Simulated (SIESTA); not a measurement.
**As: 7 runs along one coordinate**

System: As (Cmce, 4 atoms in the cell).
Method: Kohn-Sham DFT of a periodic cell, LDA, PseudoDojo 0.4 standard, converted to PSML, no spin polarisation (SIESTA 5.4.2).

The 7 runs differ only in the geometry, by an even scaling of the cell at fixed fractional positions. The structure derives from an entry of the Crystallography Open Database.

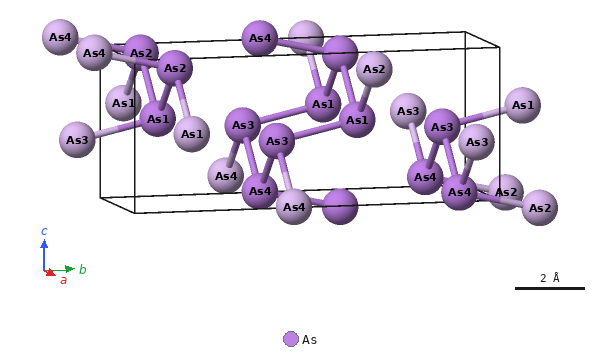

Figure 1. The structure of run 4 (ball-and-stick view of the cell 2 times as large as that of the calculation, set on its symmetry axes, seen slightly off an axis; neighbours outside the cell are drawn fainter; atoms are numbered from 1 in the order of the input). An atom can appear more than once, as a periodic image.

**Input of run 4**
```
SystemName                      Arsenolamprite
SystemLabel                     As
NumberOfSpecies                 1
NumberOfAtoms                   4
%block ChemicalSpeciesLabel
  1  33 As
%endblock ChemicalSpeciesLabel

LatticeConstant                 1.0 Ang
%block LatticeVectors
     1.8250000000    -5.5000000000     0.0000000000
     1.8250000000     5.5000000000     0.0000000000
     0.0000000000     0.0000000000     4.4700000000
%endblock LatticeVectors
AtomicCoordinatesFormat         Fractional
%block AtomicCoordinatesAndAtomicSpecies
     0.3900000000     0.6100000000     0.5600000000  1  As
     0.8900000000     0.1100000000     0.9400000000  1  As
     0.6100000000     0.3900000000     0.4400000000  1  As
     0.1100000000     0.8900000000     0.0600000000  1  As
%endblock AtomicCoordinatesAndAtomicSpecies

%block kgrid.MonkhorstPack
    8   0   0  0.0
    0   8   0  0.0
    0   0   6  0.0
%endblock kgrid.MonkhorstPack
XC.Functional                   LDA
XC.Authors                      PW92
PAO.BasisSize                   DZP
PAO.EnergyShift                 0.003 Ry
Mesh.Cutoff                     500 Ry
OccupationFunction              FD
ElectronicTemperature           0.05 eV
MaxSCFIterations                120
SCF.MustConverge                false
SCF.Mixer.Method                Pulay
SCF.Mixer.Weight                0.25
SCF.Mixer.History               8
SCF.DM.Tolerance                5.0e-05
SCF.H.Tolerance                 1.0e-03 eV
WriteForces                     true
Charge.Mulliken                 end
BandLinesScale                  ReciprocalLatticeVectors
%block BandLines
    1    0.000000   0.000000   0.000000  \Gamma
   10    0.277526   0.277526   0.000000  X
    3    0.000000   0.500000   0.000000  S
    7    0.000000   0.500000   0.500000  R
    3    0.277526   0.277526   0.500000  A
   10    0.000000   0.000000   0.500000  Z
    7    0.000000   0.000000   0.000000  \Gamma
    6   -0.500000   0.500000   0.000000  Y
    8   -0.277526   0.722474   0.000000  X1
    7   -0.277526   0.722474   0.500000  A1
    8   -0.500000   0.500000   0.500000  T
    7   -0.500000   0.500000   0.000000  Y
    1    0.000000   0.000000   0.500000  Z
    6   -0.500000   0.500000   0.500000  T
%endblock BandLines
%block PAO.Basis
  As 4
  n=4 0 2
    5.501 0.000
  n=4 1 2
    7.297 0.000
  n=3 2 2
    2.890 0.000
  n=4 2 1
    7.297
%endblock PAO.Basis
```

Command:
```bash
siesta < As.fdf > As.out 2>&1
```

Run 5 has the same physical settings and fractional positions; its lattice vectors (Å) are:
```
   1.837086   -5.536425    0.000000
   1.837086    5.536425    0.000000
   0.000000    0.000000    4.499604
```

**Results, with one run withheld**

| run | volume per atom (Å³) | free energy per atom, from the lowest run given (meV) | pressure (GPa) | gap on the mesh (eV) |
| --- | --- | --- | --- | --- |
| 1 | 21.088 | 25.08 | 5.61 | 0.00 |
| 2 | 21.536 | 12.01 | 3.77 | 0.00 |
| 3 | 21.985 | 3.83 | 2.12 | 0.00 |
| 4 | 22.434 | 0.00 | 0.65 | 0.00 |
| 5 | 22.882 | ? | ? | ? |
| 6 | 23.331 | 3.68 | −1.87 | 0.04 |
| 7 | 23.780 | 10.46 | −2.95 | 0.07 |

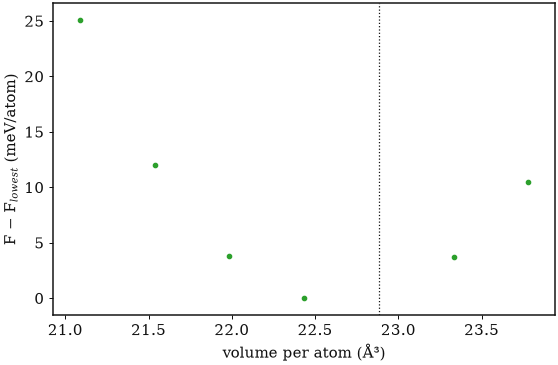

Figure 2. Free energy per atom of the runs given; the dotted line marks run 5.

Fit the runs given and predict run 5.

A cubic polynomial in V^(−2/3) (the Birch–Murnaghan form), fitted to the 6 runs given, misses them by at most 0.01 meV per atom. With x = V^(−2/3) − 0.12612 Å⁻², it reads F = 0.53563 + 1623.2 x + 6.8732e+05 x² + 1.3093e+06 x³ (meV per atom). At run 5 it gives 0.08 meV per atom, and the run itself gives 0.08. The slope of the fit gives a pressure −dF/dV of −0.68 GPa there, and the run prints −0.68 GPa. The fit has its minimum at 22.645 Å³ per atom, where V d²F/dV² gives 67 GPa. Cell shape and fractional positions are held, so this is the stiffness under even scaling; the relaxed bulk modulus wasn't computed. The gap on the mesh lies between 0.00 eV (run 1) and 0.07 eV (run 7); run 5 has 0.00 eV. These are gaps of this functional on this mesh, which can miss the band edges; they aren't the measured gap.

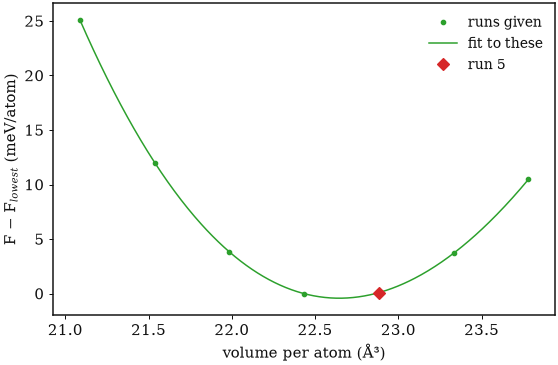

Figure 3. The fit and the withheld run.

**Some lines of the output (run 5)**
```
[...]
outcell: Cell volume (Ang**3)        :     91.5300
stepf: Fermi-Dirac step function
siesta: Etot    =    -11532.232360
siesta: FreeEng =    -11532.234741
        iscf     Eharris(eV)        E_KS(eV)     FreeEng(eV)     dDmax    Ef(eV) dHmax(eV)
siesta: E_KS(eV) =           -11532.3975
siesta: E_KS - E_eggbox =    -11532.3975
siesta: Etot    =    -11532.397507
siesta: FreeEng =    -11532.400521
siesta:         Fermi =      -4.540863
siesta: Cell volume =         91.529955 Ang**3
    Orbital volume contribution        =           3.516106 eV
```

Notes: Points of doubt noted for this run: mulliken charges mean little with such far-reaching orbitals. With a small basis of atomic orbitals these values can differ much from converged plane-wave results.

Wall time of the runs with 4 atoms in the input: LDA band structure, 4.1 min; LDA single point (6 runs), 3.7 to 4.5 min each. They ran on one thread of Intel Xeon at 2.5 GHz (Skylake/Cascade Lake). Launch command of the longest: `siesta As.fdf > As.out 2>&1`. The times give a sense of scale, and aren't a controlled comparison. The hosts were shared with other jobs, which can slow a run.
